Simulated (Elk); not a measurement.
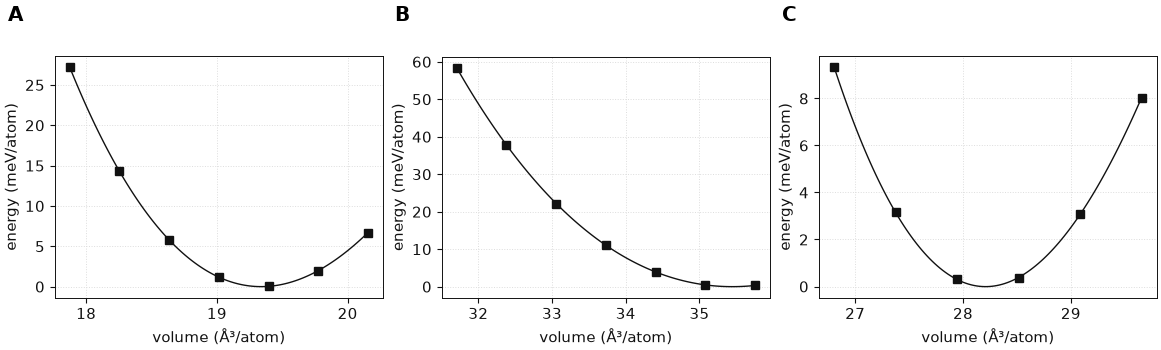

Each panel shows the energy against volume for one of these solids: CuI, P6_3mc (No. 186); Ge, Imma (No. 74); TePb, Fm-3m (No. 225).

Computed with Elk 11.2.3 (patched build): all-electron LAPW DFT, no spin polarisation; energies at scaled volumes of the given cell, shape and fractions fixed, counted from the fit's minimum, third-order Birch-Murnaghan fit. Level: PBE.

Q: Match the panels to the solids.

A: A is Ge (energy from 0.04 meV/atom to 27.23 meV/atom, V0 19.34 Å³/atom, B0 67.4 GPa); B is TePb (energy from 0.33 meV/atom to 58.44 meV/atom, V0 35.45 Å³/atom, B0 39.1 GPa); C is CuI (energy from 0.31 meV/atom to 9.33 meV/atom, V0 28.21 Å³/atom, B0 38.5 GPa).

For CuI, limits of the calculation: the atomic fractions, and in a volume scan the shape, are frozen while scaling, which makes layered, chain and framework solids too stiff.

For Ge, limits of the calculation: the atomic fractions, and in a volume scan the shape, are frozen while scaling, which makes layered, chain and framework solids too stiff.

For TePb, limits of the calculation: spin-orbit coupling left out, heavy elements.

Wall times: PBE single point (2 atoms), 34 min on 2 threads; PBE equation of state (2 runs, 2 to 4 atoms), 3.5 to 69 min each on 2 to 4 threads. They ran on various Arm Neoverse and Intel Xeon processors. Launch command of the longest: `OMP_NUM_THREADS=4 elk`. This isn't a like-for-like benchmark. The hosts were shared, so the times are rough.
